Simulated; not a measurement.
System: ZrTiN$_{2}$, space group R-3m, 4 atoms in the primitive cell.

```xyz
4
Lattice="1.5739 0.9087 5.1182 -1.5739 0.9087 5.1182 0.0000 -1.8174 5.1182" Properties=species:S:1:pos:R:3 pbc="T T T"
Zr    0.0000    0.0000    7.6772
Ti    0.0000    0.0000    0.0000
N     0.0000    0.0000    3.9357
N     0.0000    0.0000   11.4187
```

LDA, all-electron LAPW, no spin polarisation, no spin-orbit coupling, 10×10×10 k mesh, Fermi-Dirac smearing of 0.05 eV.

What will the band structure look like? The path is Γ–L–B1.

A metal: 3 bands cross the Fermi level along this path. Bands cross the Fermi level on every line of the path. At Γ the nearest levels lie 0.49 eV below and 0.96 eV above the Fermi level.

The cell is at −16 GPa in this functional. The cell comes from a database of computed structures, and whether it is the stable form of this composition wasn't checked. Bands are joined in order of energy, so crossings between the computed points show as kinks or gaps. In reduced coordinates of the cell that was run, L is (0.5, 0, 0) and B1 is (0.5, 0.188, −0.188).

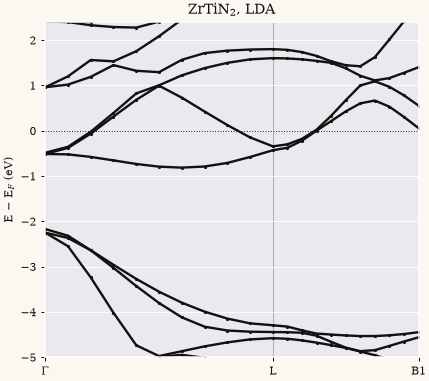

Band structure. Energies are counted from the Fermi level.

The LDA band structure behind this (4 atoms in its input) took 44 s of wall time on 2 threads of AMD EPYC 7R43 (Zen 3), with a peak memory of 0.74 GiB. The command was `dft run input.yaml --threads 2 --pin off --max-ram 8192MiB --backend cpu --events-out ev --progress --plain --runs-dir out`. The host was shared, and the program was a development build.
